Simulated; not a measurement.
Consider CO₂.

```cif
data_structure
_symmetry_space_group_name_H-M 'P 1'
_symmetry_Int_Tables_number 1
_cell_length_a 5.6200
_cell_length_b 5.6200
_cell_length_c 5.6200
_cell_angle_alpha 90.000
_cell_angle_beta 90.000
_cell_angle_gamma 90.000
_cell_volume 177.50
loop_
_atom_site_label
_atom_site_type_symbol
_atom_site_fract_x
_atom_site_fract_y
_atom_site_fract_z
_atom_site_occupancy
C1 C 0.00000 0.00000 0.00000 1
C2 C 0.50000 0.00000 0.50000 1
C3 C 0.50000 0.50000 0.00000 1
C4 C 0.00000 0.50000 0.50000 1
O1 O 0.12002 0.12002 0.12002 1
O2 O 0.37998 0.87998 0.62002 1
O3 O 0.62002 0.37998 0.87998 1
O4 O 0.87998 0.62002 0.37998 1
O5 O 0.87998 0.87998 0.87998 1
O6 O 0.62002 0.12002 0.37998 1
O7 O 0.37998 0.62002 0.12002 1
O8 O 0.12002 0.37998 0.62002 1
```

Space group Pa-3.

These are results of an electronic-structure code, DFT, PBE, plane-wave PAW, default files, scalar-relativistic, frozen cores, not measurements.

Question: What can the converged valence pseudo-density and electron localisation function tell about the bonding?

Answer: C–O (1.17 Å): ρ is about 3.6 e/Å³ halfway; the ELF peaks at about 0.80 between the atoms (inside overlapping PAW spheres, so only a guide); a short, multiple covalent bond.

Question: Does the calculation make it a metal, or give it a gap?

Answer: It is gapped, with a Kohn–Sham gap of 6.8 eV at the computed k-points (the band edges may lie off the mesh, which would make the gap smaller).

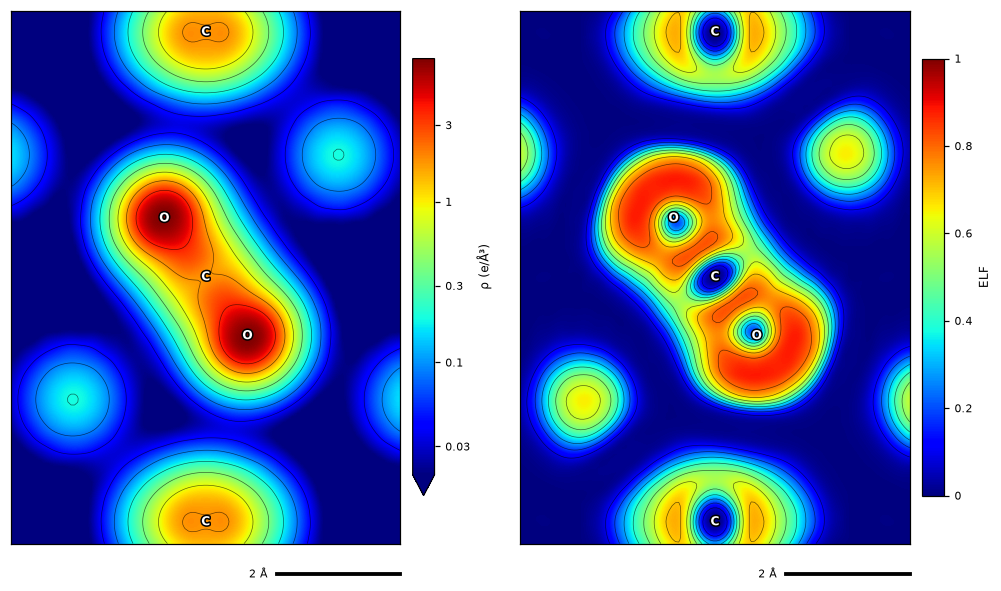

Computed valence pseudo-density and electron localisation function on the (101) plane of the conventional cell, in this order. 

Core electrons are frozen (PAW), and the valence fields are smoothed inside the atomic spheres.

Time and hardware: the run behind this (12 atoms in its input) took 9.3 s (wall time) on one thread of Intel Xeon Platinum 8488C (Sapphire Rapids), with a peak memory of 0.48 GiB. The command was `dft run input.yaml --threads 1 --pin off --max-ram 3072MiB --backend cpu --events-out ev --progress --plain --runs-dir out`. The host was shared with other jobs. The program was a development build.
